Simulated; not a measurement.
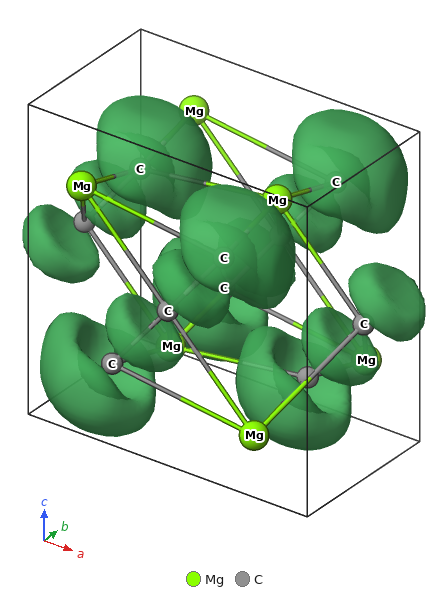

Figure. Mg$_{2}$C$_{3}$. Isosurface of the electron localisation function at 0.75 (green), seen slightly off an axis. Only the valence region is drawn (cores and ρ < 0.01 e/Å³ removed). Sticks mark near contacts.

Space group C2/m.

Theory: DFT PBEsol, scalar-relativistic, plane waves, PAW.

In a PAW calculation such maps are meaningful between the atoms, not at the nuclei.

Question: Where are the electrons localised?

Answer: The ELF exceeds this value in four regions between bonded C–C atoms (shared pairs) and four regions wrapped around C (the valence shell of each), counted in one cell of 10 atoms. Any copies at cell faces, edges or corners count once.

Values along the shortest contacts:
C–C (1.33 Å): the ELF peaks at about 0.90 between the atoms. Mg–C (2.23 Å): the ELF peaks at about 0.90 in the valence shell of C, 0.9 Å from its nucleus, and is about 0.55 at the midpoint.

Question: Does the calculation give a band gap?

Answer: It is gapped, with a Kohn–Sham gap of 1.7 eV on the k-point mesh, an upper bound to the gap of this method.

A run of the PBEsol cell relaxation behind this (5 atoms in its input) took 1.8 min of wall time on one thread of Arm Neoverse N1, with a peak memory of 0.39 GiB. Command: `dft run input.yaml --threads 1 --pin off --max-ram 2560MiB --backend cpu --events-out ev --progress --plain --runs-dir out`. The host was shared, and the program was a development build.
